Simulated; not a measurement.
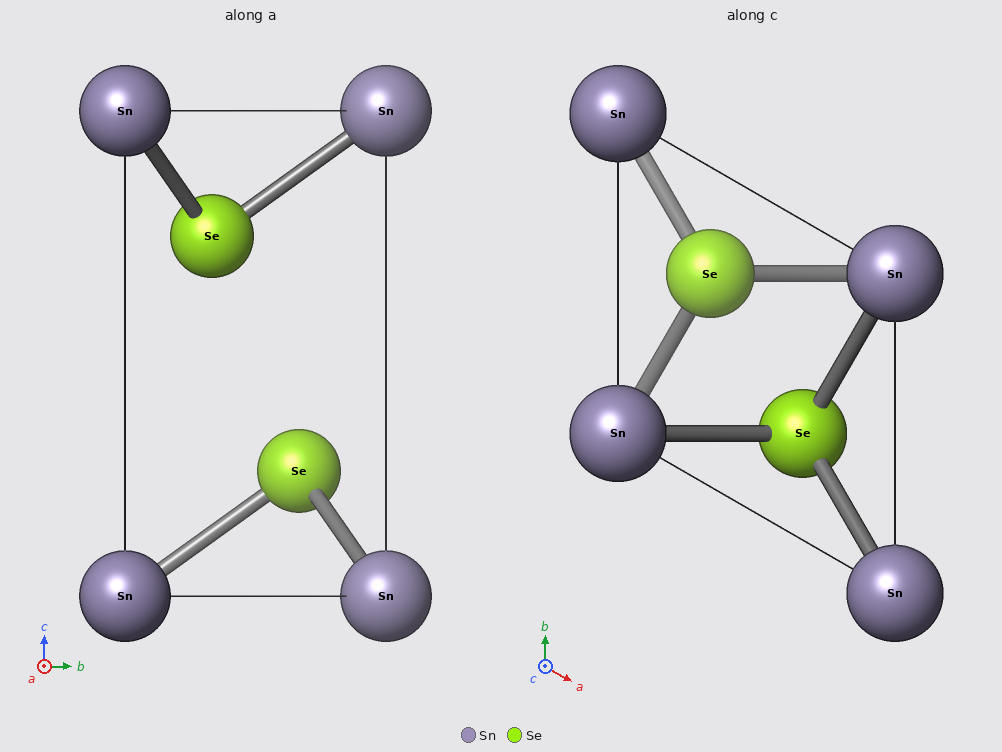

Crystal structure, ball-and-stick style, seen along the a axis and along the c axis. The frame is the conventional unit cell; atoms at its boundary are shown with their periodic copies.

SnSe₂, space group P-3m1 (No. 164), a = 3.82 Å, b = 3.82 Å, c = 6.15 Å, α = 90.00°, β = 90.00°, γ = 120.00°.

Run with DFT PBEsol, scalar-relativistic, plane waves, PAW and these settings: wavefunction cutoff 420 eV, a 12×12×6 sampling of the Brillouin zone, Gaussian smearing of 0.02 eV, no spin polarisation.

**Classify it as metallic or gapped, with the value.**

A semiconductor at this level, with a gap of 0.48 eV on the k-mesh (the true edges may lie between mesh points, so the gap can be somewhat smaller).

Starting structure: a structure as deposited in the Crystallography Open Database. This is the structure after a relaxation with the program, DFT PBEsol, scalar-relativistic, plane waves, PAW.

Timing: a run of the PBEsol cell relaxation behind this (3 atoms in its input) needed 28 s on one thread of Arm Neoverse V1, with a peak memory of 0.47 GiB. The host was shared with other jobs. The program was a development build.
